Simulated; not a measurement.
Take the following structure.

```xyz
4
Lattice="3.9410 0.0000 0.0000 0.0000 3.9410 0.0000 0.0000 0.0000 3.9410" Properties=species:S:1:pos:R:3 pbc="T T T"
Pd    0.0000    0.0000    0.0000
Pd    0.0000    1.9705    1.9705
Pd    1.9705    0.0000    1.9705
Pd    1.9705    1.9705    0.0000
```

What crystal do these data define?

Answer. The element is palladium. The lattice is face-centred cubic and the space group Fm-3m (No. 225). Type of structure: face-centred cubic (Cu type). The cell holds four atoms. Around each Pd lie twelve Pd in a cuboctahedral arrangement at 2.79 Å. The bonds build a three-dimensional framework.

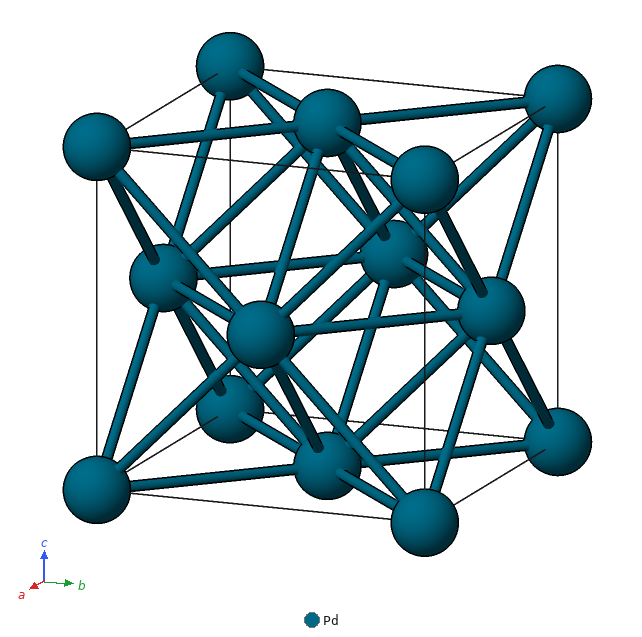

Structure drawing (ball-and-stick), viewed slightly off an axis. The edges of the conventional unit cell are marked. Colours: palladium blue.

Source of the structure: a structure as deposited in the Crystallography Open Database. The cell was then strained or its atoms displaced on purpose. The program was used for an electronic-structure calculation on it.

A run of the calculation behind this needed 6 s of wall time on one thread of Intel Xeon Platinum 8488C (Sapphire Rapids), with a peak memory of 0.45 GiB. The host was shared, so the time is rough. The program was a development build.
